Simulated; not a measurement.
System: SnSe.

The calculation's input:

```
crystal:
  lattice:
    - [3.6425283062, 0.0, 0.0]
    - [0.0, 3.6425283062, 0.0]
    - [0.0, 0.0, 10.99069213]
  atoms:
    - { symbol: Sn, position: [0.5, 0.0, 0.37222911] }
    - { symbol: Sn, position: [0.0, 0.5, 0.62777089] }
    - { symbol: Se, position: [0.5, 0.0, 0.61603949] }
    - { symbol: Se, position: [0.0, 0.5, 0.38396051] }
basis:
  ecutwfc: 420
kpoints:
  mp_grid: { grid: [6, 6, 4] }
hamiltonian:
  xc: pbe
  dispersion: d3bj
scf:
  occupations: { method: gaussian, width: 0.05 }
output:
  forces: true
  stress: true
  eigenvalues: true
  write_density: true
  write_potential: true
  elf: true
  volumetric_format: npy
```

Command:

```sh
dft run input.yaml --threads 1 --pin off --max-ram 1228MiB --backend cpu --events-out ev --progress --plain --runs-dir out
```

Below, planes, directions and counts refer to the conventional cell (a = 3.64 Å, b = 3.64 Å, c = 10.99 Å, α = 90.00°, β = 90.00°, γ = 90.00°).

Space group P4/nmm; a structure from a database of computed crystals, not necessarily the ambient phase; changed on purpose from its base cell (strain -0.1500 x Voigt [1, 1, 0, 0, 0, 0], atoms carried along); not relaxed (largest force 1.8 eV/Å); computed pressure about 20 GPa in this cell.

Computed with DFT PBE+D3(BJ), scalar-relativistic, plane waves, PAW.

Q: What will maps of the valence pseudo-density and electron localisation function show?

A: Sn–Se (2.68 Å): ρ is about 0.4 e/Å³ halfway; the ELF is about 0.50 at the midpoint.

Q: Metal or insulator at this level of theory?

A: It has no gap at the Fermi level at this level of theory.

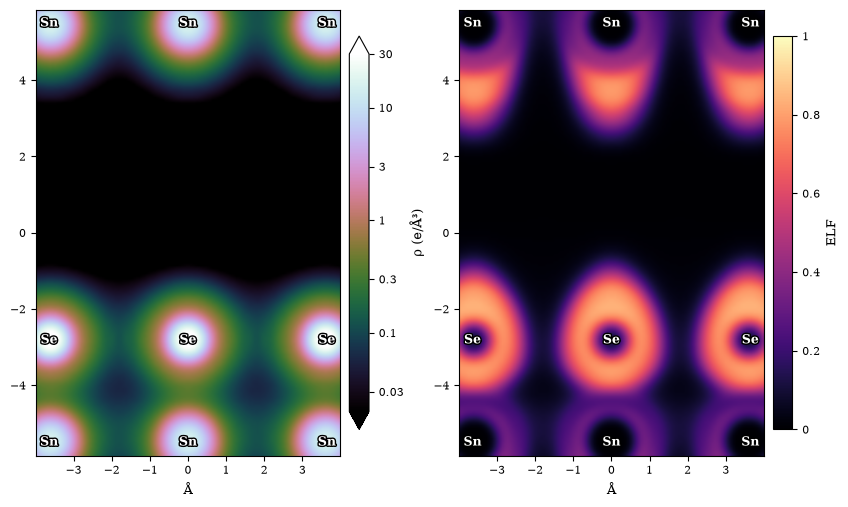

Computed valence pseudo-density and electron localisation function on the (010) plane of the conventional cell, in this order. 

In a PAW calculation such maps are meaningful between the atoms, not at the nuclei.

Time and hardware: the PBE+D3(BJ) single point behind this (4 atoms in its input) took 6.1 s of wall time on one thread (processor not recorded). The program was a development build.
